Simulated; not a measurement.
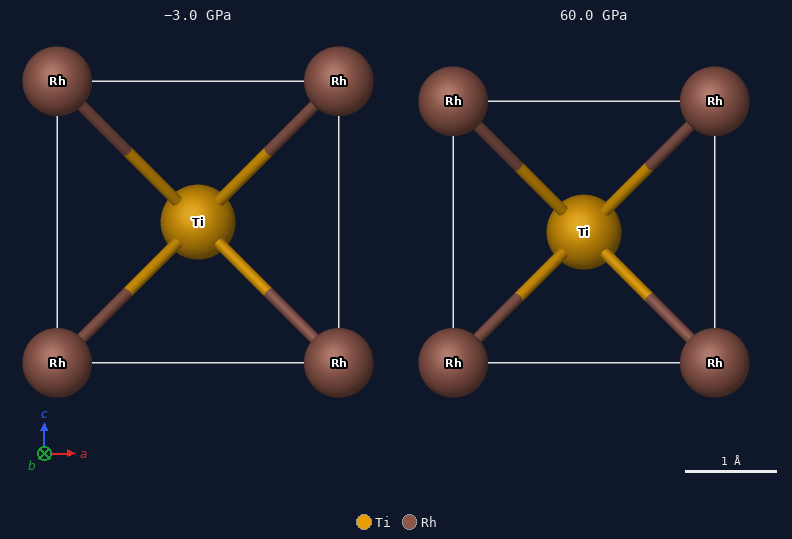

A crystal of TiRh (set up in Pm-3m), relaxed (cell and atoms) at several target pressures. The picture shows the first and the last member. Style: ball-and-stick. Shown: the cell of the calculation, along the b axis.

Computed with an electronic-structure code: DFT PBE, scalar-relativistic, plane waves, PAW. (plane-wave cutoff 420 eV; k-point mesh 14 × 14 × 14; occupations gaussian; smearing width 0.1 eV; no spin polarisation; cell and atoms relaxed; force threshold 0.008 eV/Å)

```
pressure (GPa)  volume (Å³/atom)  a (Å)
          −3.0            15.289  3.127
           0.0            15.035  3.110
           3.0                 ?      ?
           8.0            14.457  3.069
          15.0            14.035  3.039
          30.0            13.301  2.985
          60.0            12.246  2.904
```

Q: Estimate the missing row from the others, and compare with the calculation.

A: Murnaghan's form V = V₀(1 + B′P/B₀)^(−1/B′), with V₀ = 15.035 Å³ from the row at zero pressure, fits the other rows with B₀ = 189 GPa and B′ = 3.98 (largest miss 0.006 Å³). At 3.0 GPa it gives 15.035 × (1 + 3.98 × 3.0/189)^(−1/3.98) = 14.805 Å³ per atom. The calculation gives 14.807 Å³/atom (a = 3.094 Å). The estimate is 0.002 Å³/atom too low. From the first member to the last: Ti–Ti 3.127 → 2.904 Å, Rh–Ti 2.708 → 2.515 Å.

The whole series:

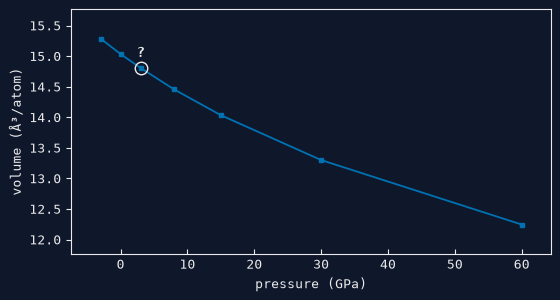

Run times: 7 of the runs behind this (inputs of 2 atoms) took 8.9 to 19 s of wall time each (median 17 s), on 1 to 2 threads of Arm Neoverse V1 (where recorded). Among them: PBE cell relaxation, 8.9 s on 2 threads. Some hosts were shared with other jobs. The program was a development build.
